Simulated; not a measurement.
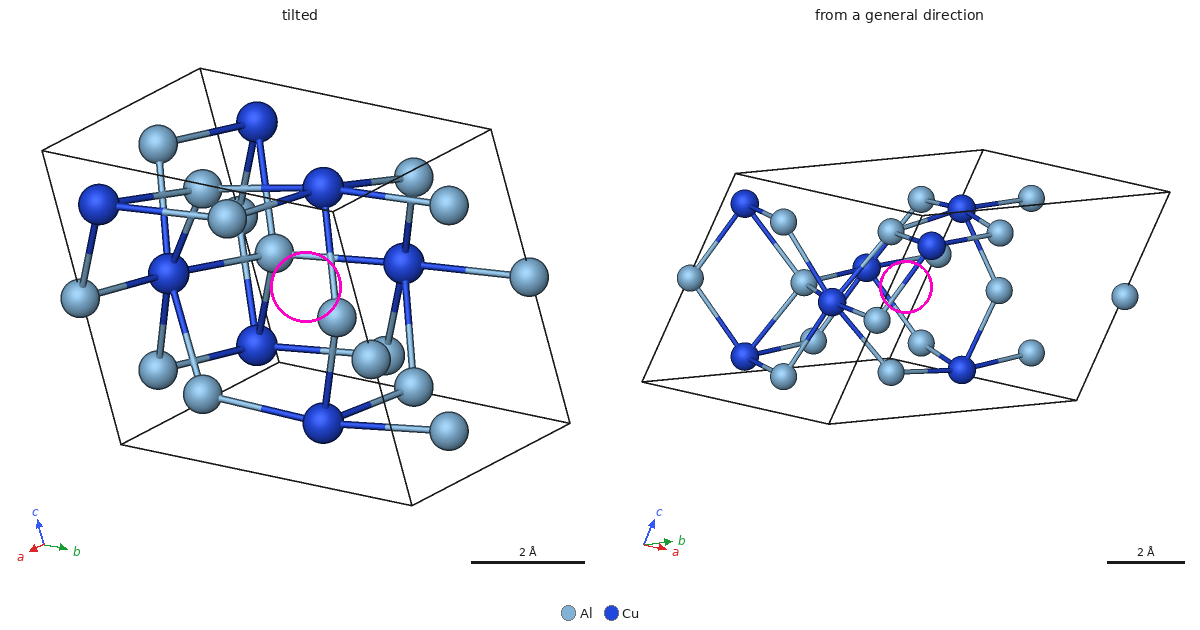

Ball-and-stick drawing of the structure, looking slightly off an axis and from a general direction. The lines enclose the supercell; boundary atoms appear with their images. The host is Al$_{2}$Cu, in a cell of 18 sites, and the cell is neutral. A ring marks the defect's site.

### What defect is present?

An aluminium vacancy. Around the empty site lie six Al and four Cu at about 2.5 to 2.7 Å.

The atoms were relaxed in the host's cell with the program, DFT PBE, scalar-relativistic, plane waves, PAW.

Time and hardware: the PBE relaxation behind this took 16 s of wall time on 4 threads of Intel Xeon Platinum 8259CL (Skylake/Cascade Lake). Shared machine; development build.
